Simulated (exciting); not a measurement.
# A series of single points on Lu

System: Lu (Im-3m, 1 atom in the cell).
Method: Kohn-Sham DFT of a periodic cell, PBEsol, all-electron LAPW+lo, shipped species files, no spin polarisation (exciting sodium).

The 7 runs differ only in the geometry, by an even scaling of the cell at fixed fractional positions. The structure derives from a Materials Project entry.

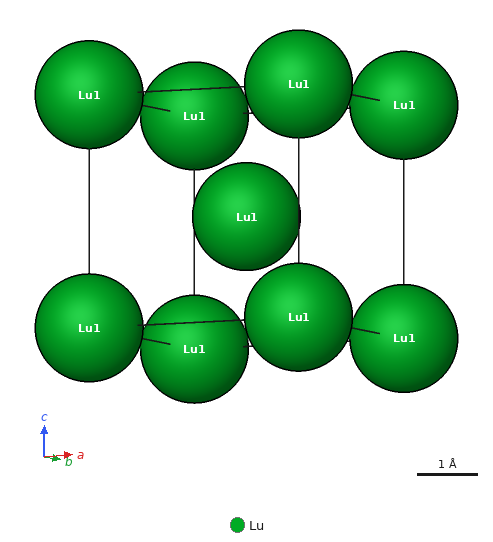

Figure 1. The structure of run 4 (spheres-only view of the cell 2 times as large as that of the calculation, set on its symmetry axes, seen at an oblique angle; atoms are numbered from 1 in the order of the input).

## Input of run 4
```
<input>
  <title>Lu</title>
  <structure speciespath="./" tshift="false">
    <crystal scale="1">
      <basevect>-3.692727253816 3.692727253816 3.692727253816</basevect>
      <basevect>3.692727253816 -3.692727253816 3.692727253816</basevect>
      <basevect>3.692727253816 3.692727253816 -3.692727253816</basevect>
    </crystal>
    <species speciesfile="Lu.xml" rmt="2.3">
      <atom coord="0.000000000000 0.000000000000 0.000000000000"/>
    </species>
  </structure>
  <groundstate do="fromscratch" ngridk="10 10 10" rgkmax="9" gmaxvr="14" lmaxapw="10" lmaxmat="10" lmaxvr="8" xctype="GGA_PBE_SOL" stype="Fermi Dirac" swidth="0.00183747" nempty="8" ValenceRelativity="iora*" epsengy="1e-05" epspot="1e-05" maxscl="60" tforce="true" outputlevel="normal"/>
</input>
```

Command:
```bash
OMP_NUM_THREADS=1 exciting_smp
```

Lattice vectors (Å) and fractional positions of run 4:
```
  -1.954107    1.954107    1.954107
   1.954107   -1.954107    1.954107
   1.954107    1.954107   -1.954107
Lu  0.000000  0.000000  0.000000
```

Run 6 has the same physical settings and fractional positions; its lattice vectors (Å) are:
```
  -1.979822    1.979822    1.979822
   1.979822   -1.979822    1.979822
   1.979822    1.979822   -1.979822
```

## Results, with one run withheld

```csv
run,volume per atom (Å³),"free energy per atom, from the lowest run given (meV)"
1,28.056,0.00
2,28.653,2.87
3,29.250,9.79
4,29.847,19.33
5,30.444,31.48
6,31.041,?
7,31.638,62.82
```

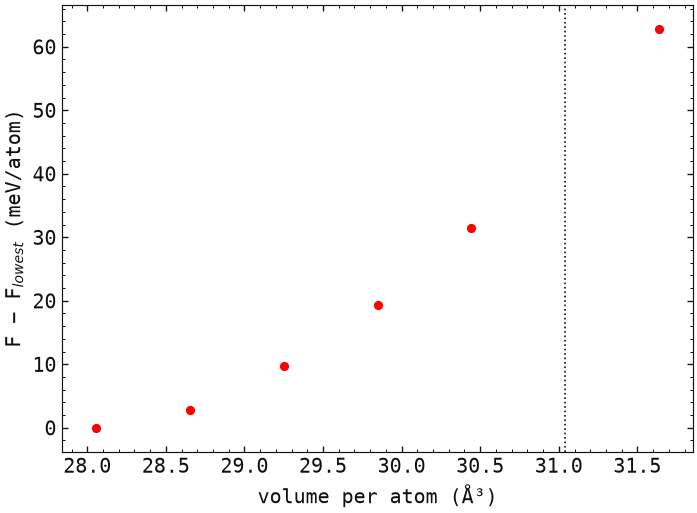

Figure 2. Free energy per atom of the runs given; the dotted line marks run 6.

Estimate the energy of run 6 from the others.

A cubic polynomial in V^(−2/3) (the Birch–Murnaghan form), fitted to the 6 runs given, misses them by at most 0.18 meV per atom. With x = V^(−2/3) − 0.10448 Å⁻², it reads F = 15.128 − 7084.7 x + 7.9473e+05 x² + 5.147e+06 x³ (meV per atom). At run 6 it gives 46.18 meV per atom, and the run itself gives 46.23. The fit has no minimum inside this range.

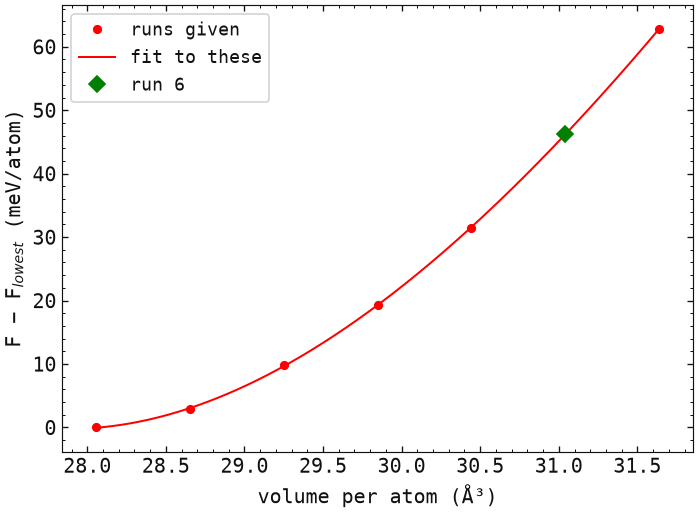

Figure 3. The fit and the withheld run.

## Some lines of the output (run 6)
```
[...]
 DOS at Fermi energy (states/Ha/cell)       :        69.36400509
 Absolute change in total energy   (target) :  0.207461E-03  ( 0.100000E-04)
 Total energy                               :    -14576.68066417
 DOS at Fermi energy (states/Ha/cell)       :        69.36400826
 Absolute change in total energy   (target) :  0.404551E-04  ( 0.100000E-04)
 Total energy                               :    -14576.68065747
 Fermi energy                               :         0.26341666
 DOS at Fermi energy (states/Ha/cell)       :        69.36401151
 Absolute change in total energy   (target) :  0.669793E-05  ( 0.100000E-04)
 Total energy                               :    -14576.68065832
 DOS at Fermi energy (states/Ha/cell)       :        69.36401071
 Absolute change in total energy   (target) :  0.856346E-06  ( 0.100000E-04)
 Total energy                               :    -14576.68065784
 DOS at Fermi energy (states/Ha/cell)       :        69.36401089
```

Wall times: PBEsol single point, 31 s; PBEsol equation of state (6 runs), 32 to 34 s each. They ran on one thread of Arm Neoverse V2. This isn't a like-for-like benchmark. The hosts were shared with other jobs, which can slow a run.
